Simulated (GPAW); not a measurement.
# SiC (Moissanite 3C) (F-43m) in GPAW: convergence with response cutoff (eV)

Aim: find how far response cutoff (eV) must go before the results for SiC (Moissanite 3C) settle, at LDA. This setting moves, with any that are tied to it; all else stays.

Everything below comes from runs of GPAW 26.7.0. Logs are shortened: lines on timing, memory, paths and dates and some standing lists are left out, and cuts for length are marked. The log counts tension as positive stress, the text compression.

### 1 The crystal as given

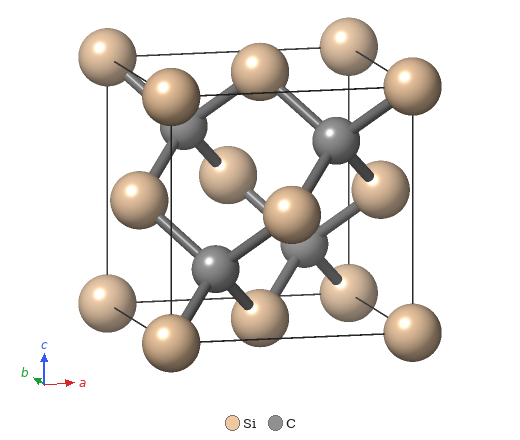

The structure, seen slightly off an axis (silicon light orange, carbon grey).

### 2 With response cutoff (eV) 10

Contents of run.py:

```python
import numpy as np
from ase import Atoms
from ase.dft.bandgap import bandgap
from ase.io import write
from gpaw import GPAW, PW
from gpaw.response.df import DielectricFunction

atoms = Atoms(['Si', 'C'],
              cell=[[0.0, 2.179, 2.179],
                    [2.179, 0.0, 2.179],
                    [2.179, 2.179, 0.0]],
              scaled_positions=[[0.0, 0.0, 0.0],
                                [0.75, 0.75, 0.75]],
              pbc=True)

calc = GPAW(mode=PW(650),
            xc='LDA',
            kpts={'size': (8, 8, 8), 'gamma': True},
            occupations={'name': 'fermi-dirac', 'width': 0.001},
            nbands=11,
            convergence={'density': 1e-06},
            maxiter=150,
            txt='gpaw.txt')
atoms.calc = calc
energy = atoms.get_potential_energy()
calc.write('gs.gpw')
write('result.traj', atoms)
print(f'Energy: {energy:.6f} eV')
print('Fermi level:', round(calc.get_fermi_level(), 4), 'eV')
print(f'Gap: {bandgap(calc)[0]:.4f} eV, direct: {bandgap(calc, direct=True)[0]:.4f} eV')

for size in [(16, 16, 16)]:
    name = 'x'.join(str(n) for n in size)
    dense = calc.fixed_density(kpts={'size': size, 'gamma': True},
                               nbands=34, convergence={'bands': 28},
                               update_fermi_level=True, txt=f'dense-{name}.txt')
    dense.write(f'{name}.gpw', mode='all')
    df = DielectricFunction(f'{name}.gpw', frequencies=np.array([0.0]), hilbert=False, eta=0.001,
                            ecut=10, nbands=28, intraband=False, txt=f'df-{name}.txt')
    for xc in ['RPA']:
        for direction in ['x', 'y', 'z', [0, 1, 1], [1, 0, 1], [1, 1, 0]]:
            e0, e = df.get_macroscopic_dielectric_constant(xc=xc, direction=direction)
            print(f'{name} {xc} {direction}: {e0:.4f} without, {e:.4f} with local fields')
```

Potentials or basis: the program's PAW data sets (release 1.2.1) made for this functional, pw.

Command:

```sh
> OMP_NUM_THREADS=1 python run.py
```

gpaw.txt:

```text
__  _  _
 | _ |_)|_||  |
 |__||  | ||/\| - 26.7.0

Input parameters:
  mode=PW(ecut=650.0),
  convergence={'density': 1e-06},
  kpts=MonkhorstPack(size=(8, 8, 8), gamma=True),
  maxiter=150,
  nbands=11,
  occupations=Occupations(name='fermi-dirac', width=0.001),
  xc=XC(name='LDA')

Diagonalizing LCAO Hamiltonian
Converting LCAO to pw mode

                 C

       Si

Atoms  # Å, Bohr magnetons
|   | symbol |        x |        y |        z |    initial magnetic moments |
|---|--------|----------|----------|----------|-----------------------------|
| 0 |     Si | 0.000000 | 0.000000 | 0.000000 | ( 0.0000,  0.0000,  0.0000) |
| 1 |      C | 3.268500 | 3.268500 | 3.268500 | ( 0.0000,  0.0000,  0.0000) |

Unit cell  # Å
| periodic |        x |        y |        z |  lengths |    angles |
|----------|----------|----------|----------|----------|-----------|
|      yes | 0.000000 | 2.179000 | 2.179000 | 3.081571 | 60.000000 |
|      yes | 2.179000 | 0.000000 | 2.179000 | 3.081571 | 60.000000 |
|      yes | 2.179000 | 2.179000 | 0.000000 | 3.081571 | 60.000000 |

Number of symmetries: 24
Symmetry operations  # r_c * U_cc + t_c -> r_c
|    | kind |            matrix            |
|----|------|------------------------------|
|  0 |  E   |  1, 0, 0,  0, 1, 0,  0, 0, 1 |
|  1 |  σ   |  1, 0, 0,  0, 0, 1,  0, 1, 0 |
|  2 |  σ   |  1, 0,-1,  0, 1,-1,  0, 0,-1 |
|  3 |  C3  |  1, 0,-1,  0, 0,-1,  0, 1,-1 |
|  4 |  C3  |  1,-1, 0,  0,-1, 1,  0,-1, 0 |
|  5 |  σ   |  1,-1, 0,  0,-1, 0,  0,-1, 1 |
|  6 |  σ   |  0, 1, 0,  1, 0, 0,  0, 0, 1 |
|  7 |  C3  |  0, 1, 0,  0, 0, 1,  1, 0, 0 |
|  8 |  C2  |  0, 1,-1,  1, 0,-1,  0, 0,-1 |
|  9 |  S4  |  0, 1,-1,  0, 0,-1,  1, 0,-1 |
| 10 |  C3  |  0, 0, 1,  1, 0, 0,  0, 1, 0 |
| 11 |  σ   |  0, 0, 1,  0, 1, 0,  1, 0, 0 |
| 12 |  S4  |  0, 0,-1,  1, 0,-1,  0, 1,-1 |
| 13 |  C3  |  0, 0,-1,  0, 1,-1,  1, 0,-1 |
| 14 |  S4  |  0,-1, 1,  1,-1, 0,  0,-1, 0 |
| 15 |  C2  |  0,-1, 1,  0,-1, 0,  1,-1, 0 |
| 16 |  C3  |  0,-1, 0,  1,-1, 0,  0,-1, 1 |
| 17 |  S4  |  0,-1, 0,  0,-1, 1,  1,-1, 0 |
| 18 |  S4  | -1, 1, 0, -1, 0, 1, -1, 0, 0 |
[... 91 lines left out ...]
    |    p |        |      21.797 |    0.635 |
    |    d |        |       0.000 |    0.635 |

    Using partial waves for C as LCAO basis

Reference energy: -8877.515721  # eV

eigensolver:
  PPCG
  Converge bands: occupied
  niter=2

density mixing:
  MSR1-Mixer
  Pratt-step length: 0.05
  Maximum mixing coefficient: 0.75
  Old densities: 10
  SVD Regularization: 0.005
  Good broyden scale: 1.0
  Trust region scale: 1.0
  Backstep threshold: 4.0
  History deletion threshold: 6.0
  Fourier metric: weight=20.0, sigma=0.015

occupation numbers:
  Fermi-Dirac:
    width: 0.0010  # eV

poisson solver:
  ecut: 5200.0  # eV

xc functional:
  name: None

convergence criteria:
- Maximum integral of absolute [dens]ity change: 1e-06 electrons / valence electron
- Maximum [total energy] change in last 3 cyles: 0.0005 eV / valence electron
- Maximum integral of absolute [eigenst]ate change: 4e-08 eV^2 / valence electron
maximum number of iterations: 150

SCF iterations
|iter     | |      energy | eigst |  dens |
|---------|-|-------------|-------|-------|
|iter:   1| |  -18.363808 | -0.14 |       |
|iter:   2| |  -17.961592 | -2.40 | -0.56 |
|iter:   3| |  -16.597002 | -0.96 | -0.60 |
|iter:   4| |  -16.590233 | -2.98 | -1.33 |
|iter:   5| |  -16.590851 | -3.65 | -1.71 |
|iter:   6| |  -16.590906c| -5.53 | -2.63 |
|iter:   7| |  -16.590909c| -6.95 | -3.40 |
|iter:   8| |  -16.590909c| -8.00c| -4.19 |
|iter:   9| |  -16.590909c| -9.09c| -5.52 |
|iter:  10| |  -16.590909c|-10.12c| -6.06c|

Converged in 10 steps
Energy contributions relative to reference atoms: (reference = -8877.515721)

Energy contributions:
  Kinetic:          16.453733
  Coulomb:         -13.860437
  Zero:             -0.015689
  External:          0.000000
  Xc:              -19.168516
  Entropy:          -0.000000
  Spinorbit:         0.000000
  ----------------------------
  Free energy:     -16.590909
  Extrapolated:    -16.590909

dipole moment: (-8.059826, -8.059826, -8.059826)  # |e|*Ang

Fermi level: 9.193
Eigenvalues  # (at kpt = [0.000, 0.000, 0.000])
| band index |      eig [eV] | occ [0-2] |
|------------|---------------|-----------|
|          0 |        -7.313 |     2.000 |
|          1 |         8.015 |     2.000 |
|          2 |         8.015 |     2.000 |
|          3 |         8.015 |     2.000 |
|          4 |        14.351 |     0.000 |
|          5 |        15.218 |     0.000 |
|          6 |        15.218 |     0.000 |
|          7 |        15.218 |     0.000 |
|          8 |        22.501 |     0.000 |
|          9 |        22.501 |     0.000 |
|         10 |        24.184 |     0.000 |

Gap: 1.312 eV
Transition (v -> c):
  (s=0, k=0, n=3, [0.00, 0.00, 0.00]) -> (s=0, k=24, n=4, [0.50, 0.50, 0.00])
Direct/indirect transitions are different
Direct gap: 4.507 eV
Transition at: (s=0, k=24, n=3, [0.50, 0.50, 0.00])
# Writing to gs.gpw (mode='')
```

Wall time 81 s (1 thread of Arm Neoverse V1, shared host); peak memory 0.32 GiB.

Results:

```
Free energy                             : -16.5909 eV
Band gap on the k mesh                  : 1.31 eV, indirect (least direct gap 4.51 eV)
Electronic dielectric tensor (diagonal) : 7.21
```

### 3 With response cutoff (eV) 20

Edit run.py of step 2 so:

```diff
@@ -38,3 +38,3 @@
     df = DielectricFunction(f'{name}.gpw', frequencies=np.array([0.0]), hilbert=False, eta=0.001,
-                            ecut=10, nbands=28, intraband=False, txt=f'df-{name}.txt')
+                            ecut=20, nbands=28, intraband=False, txt=f'df-{name}.txt')
     for xc in ['RPA']:
```

Potentials or basis: the program's PAW data sets (release 1.2.1) made for this functional, pw.

Command:

```sh
> OMP_NUM_THREADS=1 python run.py
```

Run time: 82 s. Hardware: 1 thread of Arm Neoverse V1, shared host; peak memory 0.32 GiB.

What came out:

```
Free energy                             : -16.5909 eV
Band gap on the k mesh                  : 1.31 eV, indirect (least direct gap 4.51 eV)
Electronic dielectric tensor (diagonal) : 7.21
```

### 4 With response cutoff (eV) 30

Edit run.py of step 3 so:

```diff
@@ -38,3 +38,3 @@
     df = DielectricFunction(f'{name}.gpw', frequencies=np.array([0.0]), hilbert=False, eta=0.001,
-                            ecut=20, nbands=28, intraband=False, txt=f'df-{name}.txt')
+                            ecut=30, nbands=28, intraband=False, txt=f'df-{name}.txt')
     for xc in ['RPA']:
```

Command:

```sh
> OMP_NUM_THREADS=1 python run.py
```

It took 82 s on 1 thread of Arm Neoverse V1, shared host; peak memory 0.32 GiB.

Results (log left out):

```
Free energy                             : -16.5909 eV
Band gap on the k mesh                  : 1.31 eV, indirect (least direct gap 4.51 eV)
Electronic dielectric tensor (diagonal) : 6.83
```

### 5 With response cutoff (eV) 50

Edit run.py of step 4 so:

```diff
@@ -38,3 +38,3 @@
     df = DielectricFunction(f'{name}.gpw', frequencies=np.array([0.0]), hilbert=False, eta=0.001,
-                            ecut=30, nbands=28, intraband=False, txt=f'df-{name}.txt')
+                            ecut=50, nbands=28, intraband=False, txt=f'df-{name}.txt')
     for xc in ['RPA']:
```

Command:

```sh
> OMP_NUM_THREADS=1 python run.py
```

Run time: 85 s. Hardware: 1 thread of Arm Neoverse V1, shared host; peak memory 0.32 GiB.

It converged, with:

| Item | Value |
| --- | --- |
| Free energy | -16.5909 eV |
| Band gap on the k mesh | 1.31 eV, indirect (least direct gap 4.51 eV) |
| Electronic dielectric tensor (diagonal) | 6.82 |

### 6 With response cutoff (eV) 80

Edit run.py of step 5 so:

```diff
@@ -38,3 +38,3 @@
     df = DielectricFunction(f'{name}.gpw', frequencies=np.array([0.0]), hilbert=False, eta=0.001,
-                            ecut=50, nbands=28, intraband=False, txt=f'df-{name}.txt')
+                            ecut=80, nbands=28, intraband=False, txt=f'df-{name}.txt')
     for xc in ['RPA']:
```

Potentials or basis: the program's PAW data sets (release 1.2.1) made for this functional, pw.

Command:

```sh
> OMP_NUM_THREADS=1 python run.py
```

It took 85 s on 1 thread of Arm Neoverse V1, shared host; peak memory 0.32 GiB.

Results (log left out):

| Property | Result |
| --- | --- |
| Free energy | -16.5909 eV |
| Band gap on the k mesh | 1.31 eV, indirect (least direct gap 4.51 eV) |
| Electronic dielectric tensor (diagonal) | 6.73 |

### 7 With response cutoff (eV) 120

Edit run.py of step 6 so:

```diff
@@ -38,3 +38,3 @@
     df = DielectricFunction(f'{name}.gpw', frequencies=np.array([0.0]), hilbert=False, eta=0.001,
-                            ecut=80, nbands=28, intraband=False, txt=f'df-{name}.txt')
+                            ecut=120, nbands=28, intraband=False, txt=f'df-{name}.txt')
     for xc in ['RPA']:
```

Command:

```sh
> OMP_NUM_THREADS=1 python run.py
```

Run time: 85 s. Hardware: 1 thread of Arm Neoverse V1, shared host; peak memory 0.32 GiB.

It converged, with:

* Free energy: -16.5909 eV
* Band gap on the k mesh: 1.31 eV, indirect (least direct gap 4.51 eV)
* Electronic dielectric tensor (diagonal): 6.61

### 8 With response cutoff (eV) 160

Edit run.py of step 7 so:

```diff
@@ -38,3 +38,3 @@
     df = DielectricFunction(f'{name}.gpw', frequencies=np.array([0.0]), hilbert=False, eta=0.001,
-                            ecut=120, nbands=28, intraband=False, txt=f'df-{name}.txt')
+                            ecut=160, nbands=28, intraband=False, txt=f'df-{name}.txt')
     for xc in ['RPA']:
```

Command:

```sh
> OMP_NUM_THREADS=1 python run.py
```

Wall time 85 s (1 thread of Arm Neoverse V1, shared host); peak memory 0.32 GiB.

The run converged. Its results:

| Property | Result |
| --- | --- |
| Free energy | -16.5909 eV |
| Band gap on the k mesh | 1.31 eV, indirect (least direct gap 4.51 eV) |
| Electronic dielectric tensor (diagonal) | 6.59 |

### 9 Summary

```
response cutoff (eV)  dielectric constant  SCF cycles  CPU time (s)  peak memory (GiB)
                  10                7.210          10            81               0.32
                  20                7.210          10            82               0.32
                  30                6.834          10            82               0.32
                  50                6.824          10            85               0.32
                  80                6.730          10            85               0.32
                 120                6.606          10            85               0.32
                 160                6.593          10            85               0.32
```

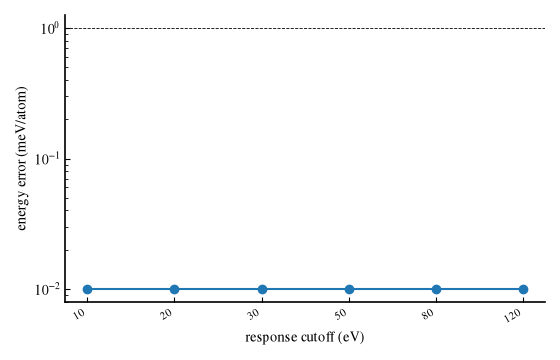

Size of the energy error against the tightest run, which is left out; errors under 0.01 meV/atom are drawn at 0.01, and the dashed line marks 1 meV/atom.

Against the tightest run, the dielectric constant stays within 0.05 from 120 on. The tightest run that finished is the yardstick and may itself not be fully converged.

Caveats: the long-wavelength limit can be off by a per cent or two.
